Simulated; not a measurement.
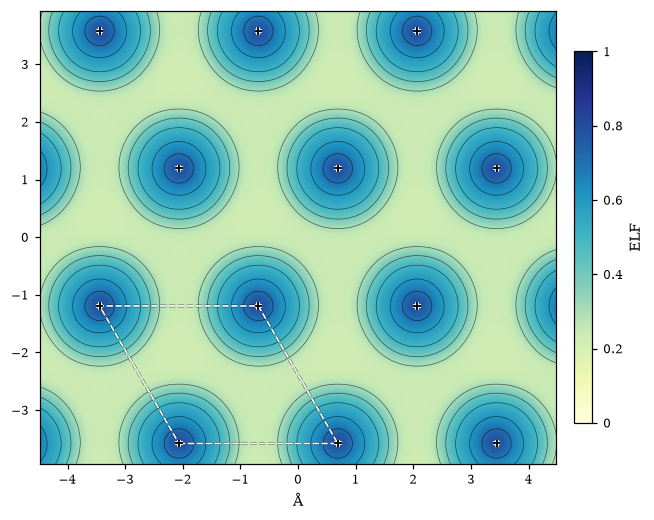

The electron localisation function on a plane through atoms (crosses mark nuclei in the plane).

All numbers below come from an electronic-structure code, DFT PBEsol, scalar-relativistic, plane waves, PAW.

Candidates:
A. Na$_{2}$Te, a = 7.25 Å, b = 7.25 Å, c = 7.25 Å, α = 90.00°, β = 90.00°, γ = 90.00°. Space group Fm-3m.
B. Au, a = 2.75 Å, b = 2.75 Å, c = 5.12 Å, α = 90.00°, β = 90.00°, γ = 120.00°. Space group P6₃/mmc; changed on purpose from its base cell (strain -0.050 along x and y, +0.050 along z, atoms carried along); computed pressure about 5 GPa in this cell.

Which candidate gave the map?

Candidate B: Au on the (001) plane of the conventional cell, which holds Au. Au–Au (2.75 Å): the ELF is about 0.25 at the midpoint: no localised pair shows between them.

Wall times: PBEsol single point (2 atoms), 9.1 s; PBEsol cell relaxation (3 atoms), 10 s. They ran on one thread of Arm Neoverse V1. Each time covers all that its run computed. The hosts were shared with other jobs. The program was a development build.
